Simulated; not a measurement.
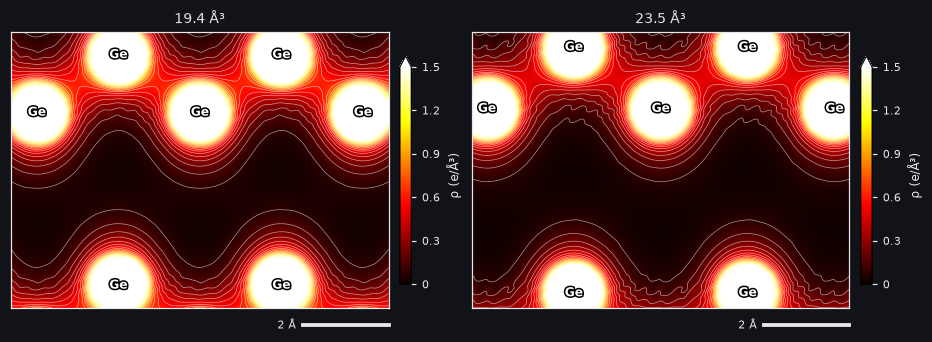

Ge. The valence charge density (pseudo) of cells scaled evenly to different volumes (given per atom above each panel), on the (101̄) plane of each (indices in the axes of the cell below), at one length scale and on one colour scale.

These are results of Kohn-Sham DFT of a periodic cell, PBE, built-in PAW, not measurements.

The density is the valence pseudo-density of a PAW calculation; it isn't the true density close to the nuclei.

The largest cell:

```cif
data_structure
_symmetry_space_group_name_H-M 'P 1'
_symmetry_Int_Tables_number 1
_cell_length_a 4.0533
_cell_length_b 4.0533
_cell_length_c 4.0533
_cell_angle_alpha 60.000
_cell_angle_beta 60.000
_cell_angle_gamma 60.000
_cell_volume 47.09
loop_
_atom_site_label
_atom_site_type_symbol
_atom_site_fract_x
_atom_site_fract_y
_atom_site_fract_z
_atom_site_occupancy
Ge1 Ge 0.75000 0.75000 0.75000 1
Ge2 Ge 0.50000 0.50000 0.50000 1
```

| volume (Å³/atom) | Ge–Ge contact in the plane (Å) | ρ at its midpoint (e/Å³) | pressure (GPa) | 
| --- | --- | --- | --- |
| 19.43 | 2.328 | 0.610 | 20.0 | 
| 23.09 | 2.466 | ? | ? | 
| 23.54 | 2.482 | 0.484 | 0.9 | 

Estimate the missing row, and compare with the calculation.

Over the known rows ln ρ falls by 1.50 per Å of Ge–Ge distance (the line through the two), which gives 0.496 e/Å³ at 2.466 Å; the calculation gives 0.497 e/Å³. For the pressure, a straight line in volume between the neighbouring rows gives 3.0 GPa; the calculation gives 2.2, lower because pressure rises ever faster on compression.

Wall-clock times with 2 atoms in the input: PBE single point (2 runs), 1.1 s each; PBE cell relaxation, 4.6 s. They ran on 2 threads of Arm Neoverse V1. Launch command: `dft run input.yaml --threads 2 --pin off --max-ram 5632MiB --backend cpu --events-out ev --progress --plain --runs-dir out`. Each time covers all that its run computed. The hosts were shared with other jobs. The program was a development build.
